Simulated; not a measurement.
GaN: several calculations on one system

**1. Scan**

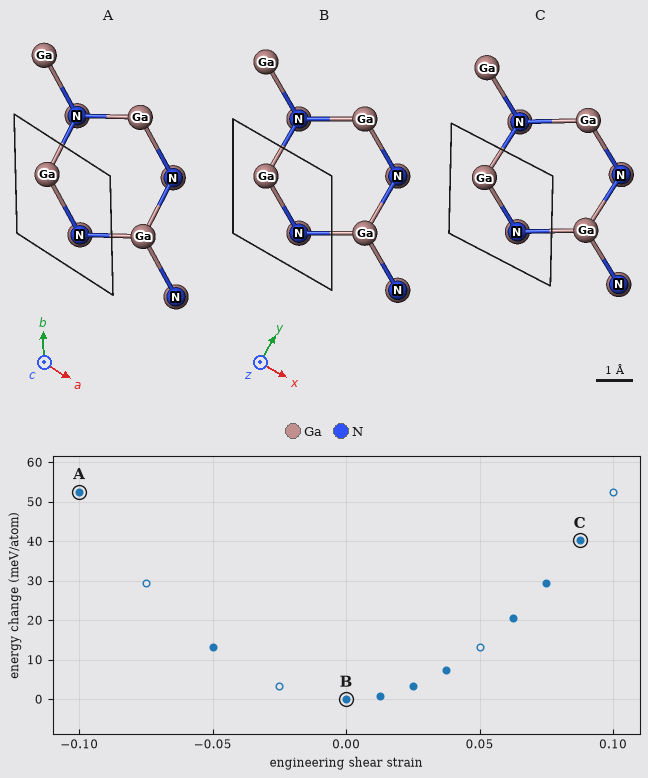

Energy scan for solid GaN (P6_3mc), in which the cell is strained in shear in the xy plane, with the atoms kept at their fractional coordinates. x, y and z are the Cartesian axes of the input. The lettered frames are marked on the plot. Hollow markers are points alike by symmetry, not computed again. Style: ball-and-stick. Shown: the cell of the calculation, repeated 2 × 2 × 1 with one cell outlined, along the c axis.

Computed with DFT PBE, scalar-relativistic, plane waves, PAW. Set-up: plane-wave cutoff 420 eV; k-point mesh 12 × 12 × 6; occupations gaussian; smearing width 0.05 eV; no spin polarisation. Energies (free energies at the smearing named) are counted from the relaxed crystal.

**What does the scan show?**

The lowest computed point lies at the strain 0.00 (0.0 meV/atom). The end points stand at 52.6 meV/atom (−0.10) and 52.6 meV/atom (0.10). The curvature at zero strain, (1/V) d²E/dε², is about 140 GPa; it is C₆₆ with clamped ions. The distortion takes the space group from P6_3mc to P2_1. At the strain −0.10 the cell of the drawing goes a 3.218 → 3.222 Å, b 3.218 → 3.359 Å, γ 120.0° → 124.2°.

The computed points:

| engineering shear strain | energy change (meV/atom) |
| --- | --- |
| −0.1000 | 52.6 |
| −0.0750 | 29.5 |
| −0.0500 | 13.1 |
| −0.0250 | 3.3 |
| 0.0000 | 0.0 |
| 0.0125 | 0.8 |
| 0.0250 | 3.3 |
| 0.0375 | 7.4 |
| 0.0500 | 13.1 |
| 0.0625 | 20.5 |
| 0.0750 | 29.5 |
| 0.0875 | 40.2 |
| 0.1000 | 52.6 |

Points that are alike by symmetry were computed once.

**2. Vibrations**

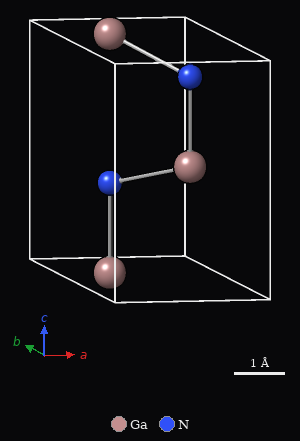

Lattice vibrations of a crystal of GaN relaxed at 8 GPa, at the zone centre. The picture is a ball-and-stick view of the cell of the calculation, seen from a free direction.

These are results of an electronic-structure code, DFT PBE, scalar-relativistic, plane waves, PAW, not measurements. (plane-wave cutoff 420 eV; k-point mesh 12 × 12 × 6; occupations fixed; target pressure 8 GPa; no spin polarisation)

Frequencies are those without the non-analytic (LO–TO) term.

Q: Which optical modes does it have, at what frequencies, and is it stable there?

A: The calculation's cell holds 4 atoms, so there are 9 optical modes, in 6 levels. The optical modes span 2E₂ + 2B₁ + A₁ + E₁. No level is unstable.

| level | symmetry | frequency (cm⁻¹) | activity |
| --- | --- | --- | --- |
| 1 | E₂ | 134 | Raman-active |
| 2 | B₁ | 333 | silent |
| 3 | A₁ | 536 | infrared- and Raman-active |
| 4 | E₁ | 558 | infrared- and Raman-active |
| 5 | E₂ | 568 | Raman-active |
| 6 | B₁ | 693 | silent |

The displacement patterns (one member of each degenerate set):

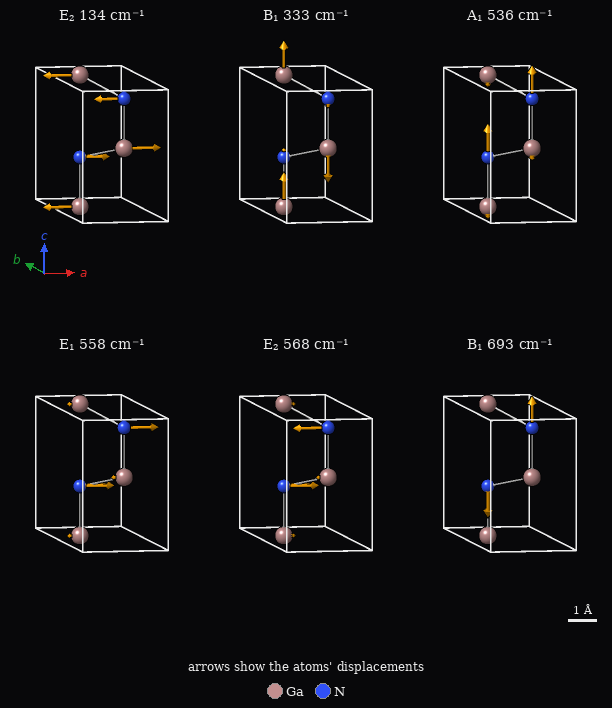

**3. Vibrations**

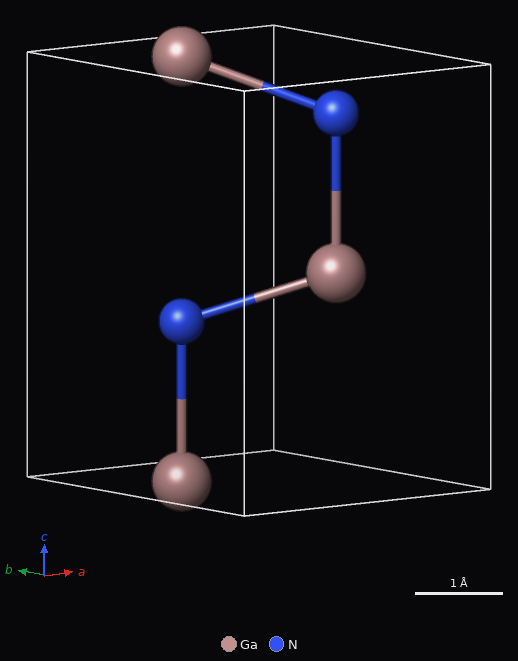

Phonons of a crystal of GaN relaxed at 11 GPa, at the zone centre. The picture is a ball-and-stick view of the cell of the calculation, seen from a free direction.

Method: DFT PBEsol, scalar-relativistic, plane waves, PAW. (plane-wave cutoff 420 eV; k-point mesh 12 × 12 × 6; occupations fixed; target pressure 11 GPa; no spin polarisation)

Frequencies are those without the non-analytic (LO–TO) term.

> List the optical modes.

The calculation's cell holds 4 atoms, so there are 9 optical modes, in 6 levels. The optical modes span 2E₂ + 2B₁ + A₁ + E₁. No level is unstable.

| level | symmetry | frequency (cm⁻¹) | activity |
| --- | --- | --- | --- |
| 1 | E₂ | 133 | Raman-active |
| 2 | B₁ | 345 | silent |
| 3 | A₁ | 567 | infrared- and Raman-active |
| 4 | E₁ | 588 | infrared- and Raman-active |
| 5 | E₂ | 600 | Raman-active |
| 6 | B₁ | 725 | silent |

The displacement patterns (one member of each degenerate set):

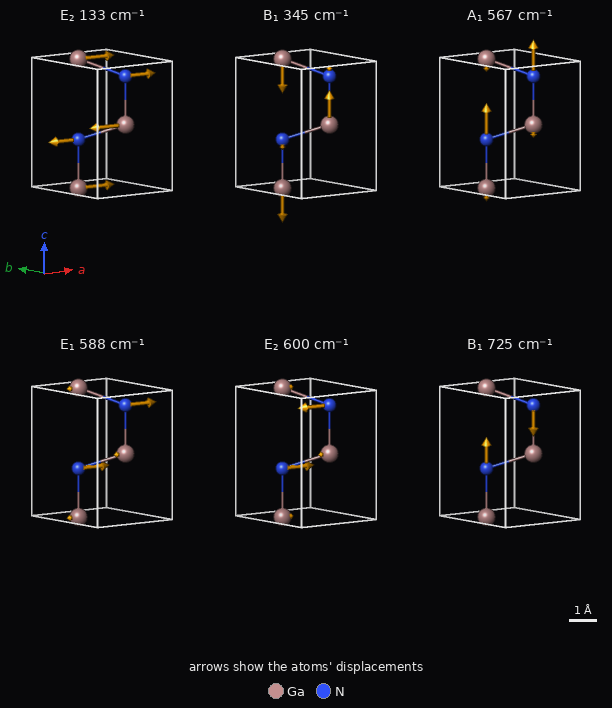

**4. One mode**

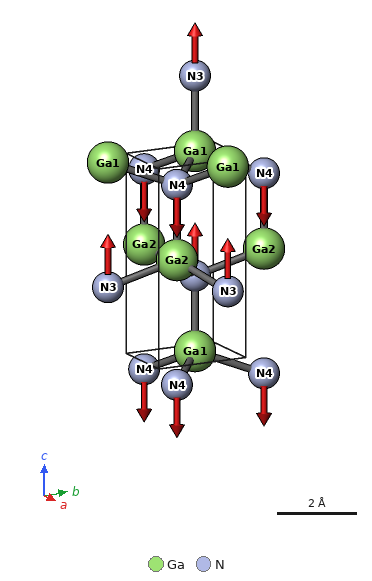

One vibrational mode of crystalline GaN relaxed at 15 GPa at the zone centre. The red arrows give the relative displacements of the atoms. The picture is a ball-and-stick view of the cell of the calculation, seen slightly off an axis.

Computed with an electronic-structure code, DFT PBE, scalar-relativistic, plane waves, PAW. Settings: plane-wave cutoff 420 eV; k-point mesh 12 × 12 × 6; occupations fixed; target pressure 15 GPa; no spin polarisation.

Frequencies are those without the non-analytic (LO–TO) term.

Q: Give the symmetry, activity and frequency of this mode.

A: This is the B₁ mode at 89.5 meV, the highest optical level, silent by symmetry (neither infrared- nor Raman-active). The Ga atoms hardly move; all motion is along c; atoms of one kind move against one another, with no net shift of their sublattice; it stretches short Ga–N bonds (1.93 Å); the kinetic energy is shared as N 99 %, Ga 1 %.

**5. One mode**

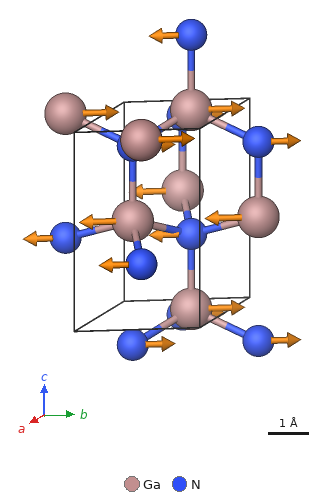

One vibrational mode of solid GaN relaxed at 3 GPa at the zone centre. Displacements are drawn as orange arrows; their common scale and sign are arbitrary. The picture is a ball-and-stick view of the cell of the calculation, seen slightly off an axis.

Method: DFT PBE, scalar-relativistic, plane waves, PAW.

The input:
```yaml
crystal:
  lattice:
    - [3.2004573628, 0.0, 0.0]
    - [-1.6002286814, 2.7716773799, 0.0]
    - [0.0, 0.0, 5.2140070602]
  atoms:
    - { symbol: Ga, position: [0.3333333333, 0.6666666667, -0.0008377401] }
    - { symbol: Ga, position: [0.6666666667, 0.3333333333, 0.4991622599] }
    - { symbol: "N", position: [0.3333333333, 0.6666666667, 0.3758377401] }
    - { symbol: "N", position: [0.6666666667, 0.3333333333, 0.8758377401] }
basis:
  ecutwfc: 420
kpoints:
  mp_grid: { grid: [12, 12, 6] }
hamiltonian:
  xc: pbe
scf:
  occupations: { method: fixed }
output:
  eigenvalues: true
phonons:
  method: dfpt
  dielectric: true
  rigid_motions: translations
  eigenvectors: true
```

Command:
```bash
dft run input.yaml --threads 1 --pin off --max-ram 3072MiB --backend cpu --events-out ev --progress --plain --runs-dir out
```

Frequencies are those without the non-analytic (LO–TO) term.

Give the symmetry, activity and frequency of this mode.

Answer. This is the E₂ mode (doubly degenerate; one member of the set is drawn) at 4.07 THz, the lowest optical level, Raman-active by symmetry. All motion is along b; atoms of one kind move against one another, with no net shift of any sublattice; it mainly bends the Ga–N bonds; the kinetic energy is shared as Ga 88 %, N 12 %.

**6. Softest mode**

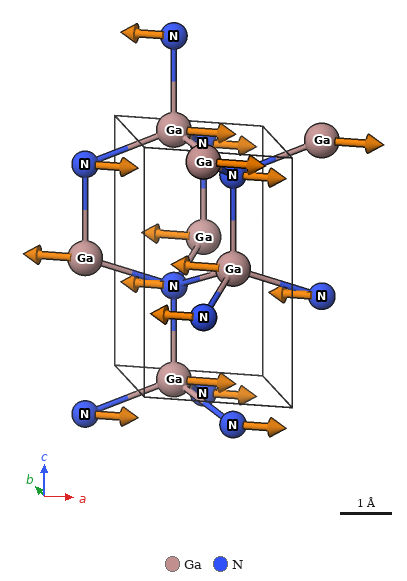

The lowest optical mode of solid GaN relaxed at 22 GPa, space group P6₃mc (No. 186), at the zone centre. The orange arrows are the displacements of the atoms (eigenvector over the root of the mass), of arbitrary overall length and sign. The picture is a ball-and-stick view of the cell of the calculation, seen slightly off an axis.

All numbers below come from an electronic-structure code, DFT PBEsol, scalar-relativistic, plane waves, PAW.

The input:
```yaml
crystal:
  lattice:
    - [3.0829416435, 0.0, 0.0]
    - [-1.5414708218, 2.6699057816, 0.0]
    - [0.0, 0.0, 5.0259628685]
  atoms:
    - { symbol: Ga, position: [0.3333333333, 0.6666666667, -0.0006023826] }
    - { symbol: Ga, position: [0.6666666667, 0.3333333333, 0.4993976174] }
    - { symbol: "N", position: [0.3333333333, 0.6666666667, 0.3756023826] }
    - { symbol: "N", position: [0.6666666667, 0.3333333333, 0.8756023826] }
basis:
  ecutwfc: 420
kpoints:
  mp_grid: { grid: [12, 12, 6] }
hamiltonian:
  xc: pbesol
scf:
  occupations: { method: fixed }
output:
  eigenvalues: true
phonons:
  method: dfpt
  dielectric: true
  rigid_motions: translations
  eigenvectors: true
```

Run as
```bash
dft run input.yaml --threads 1 --pin off --max-ram 3072MiB --backend cpu --events-out ev --progress --plain --runs-dir out
```

Frequencies are those without the non-analytic (LO–TO) term.

**Is this crystal at a minimum with respect to the drawn distortion?**

Yes: this softest mode has a real frequency, and so have all others here. That speaks for this wave vector alone: the rest of the zone isn't judged here. This is the E₂ mode (doubly degenerate; one member of the set is drawn) at 15.9 meV, the lowest optical level, Raman-active by symmetry. All motion is along a; atoms of one kind move against one another, with no net shift of any sublattice; it mainly bends the Ga–N bonds; the kinetic energy is shared as Ga 86 %, N 14 %.

Wall time of the runs, where recorded: PBE single point (8 runs, 4 atoms), 11 to 15 s each on one thread of Intel Xeon 6975P-C (Granite Rapids); PBEsol phonon run (2 runs), 90 to 93 s each on one thread of AMD EPYC 9R45 (Zen 5); PBE phonon run (3 runs), 95 s to 1.9 min each on one thread of AMD EPYC 9R45 (Zen 5). The times give a sense of scale, and aren't a controlled comparison. The hosts were shared, so the times are rough. The program was a development build.
